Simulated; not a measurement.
System: ZnSe, space group F-43m (No. 216).

Input of the run:
```
crystal:
  lattice:
    - [0.0, 2.637086688, 2.637086688]
    - [2.637086688, 0.0, 2.637086688]
    - [2.637086688, 2.637086688, 0.0]
  atoms:
    - { symbol: Zn, position: [0.0, 0.0, 0.0] }
    - { symbol: Se, position: [0.75, 0.75, 0.75] }
basis:
  ecutwfc: 420
kpoints:
  mp_grid: { grid: [10, 10, 10] }
hamiltonian:
  xc: pbe
scf:
  occupations: { method: fixed }
output:
  eigenvalues: true
phonons:
  method: dfpt
  dielectric: true
  rigid_motions: translations
  eigenvectors: true
```

Launched with:
```bash
dft run input.yaml --threads 1 --pin off --max-ram 3072MiB --backend cpu --events-out ev --progress --plain --runs-dir out
```

Computed with an electronic-structure code: optical phonons of an insulator on the approach to the zone centre along x, y and z with the field of polar modes, imaginary frequencies are negative; plane waves with PAW datasets. Level: PBE, no spin polarisation.

```json
{"setting": "wave cutoff", "value": "420 eV"}
{"setting": "k mesh", "value": "10×10×10"}
{"setting": "occupations", "value": "fixed"}
{"setting": "pressure", "value": "25 GPa"}
```

Describe the result: the polar optical modes, transverse and longitudinal, approaching the zone centre along x.

The transverse (TO, twofold) lines lie at 290.6 and the longitudinal (LO) ones at 316.1 cm⁻¹, the same along x, y and z by the cubic symmetry.

```tsv
at	frequency (cm⁻¹)	degeneracy	dipole strength ((D/Å)²/amu)
x	290.6	2	3.76
x	316.1	1	1.88
```

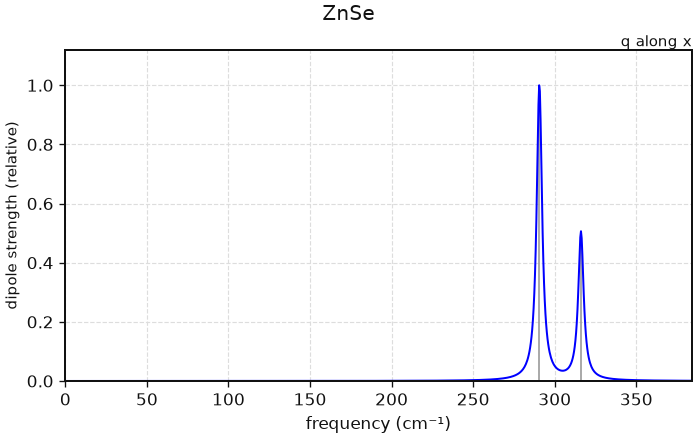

Lines are broadened by Lorentzians of 4 cm⁻¹ full width; the spectrum is scaled to its strongest line.

Caveats: response not fully shown to be converged on the k mesh.

Cost: the PBE phonon run behind this took 82 s (wall time) on one thread of Intel Xeon Platinum 8488C (Sapphire Rapids), with a peak memory of 0.86 GiB. The host was shared, so the time is rough. The program was a development build.
